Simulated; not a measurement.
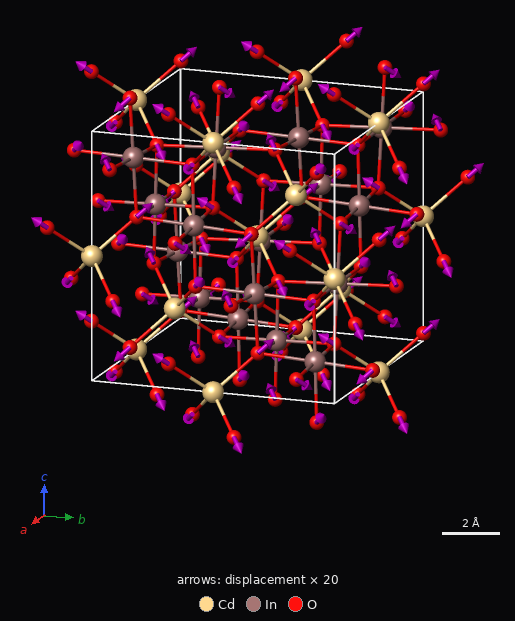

A relaxation of crystalline CdIn2O4 (set up in Fd-3m). The starting structure is drawn; purple arrows show the displacements, magnified 20 times.

A ball-and-stick model of the conventional cell (4 times the calculation's cell), seen slightly off an axis. Lengths and directions refer to the drawn axes.

Method: DFT, PBE, plane-wave PAW, default files, scalar-relativistic. (plane-wave cutoff 420 eV; k-point mesh 4 × 4 × 4; occupations fermi dirac; smearing width 0.02 eV; no spin polarisation; atoms relaxed in a fixed cell; force threshold 0.02 eV/Å; at most 60 steps)

### Which element moves most?

Oxygen: up to 0.039 Å, against 0.000 Å for indium.

### Describe the change and its energy.

The largest moves, 0.039 Å, are those of O atoms. In and Cd stay in place. The cell stays as it was. Near-neighbour distances that change, for instance: Cd–O 2.143 → 2.182 Å, In–O 2.204 → 2.183 Å. The space group stays Fd-3m (No. 227). Over 1 accepted move (2 points after the start) the energy falls by 0.123 eV per cell of the calculation. Largest force component: 0.47 eV/Å at the start, 0.017 eV/Å at the end. 1 step only repeated the SCF at the same geometry. Cost: 33 s on 1 thread of Intel(R) Xeon(R) Platinum 8259CL CPU @ 2.50GHz (Skylake/Cascade Lake) (shared host), peak memory 0.66 GiB.
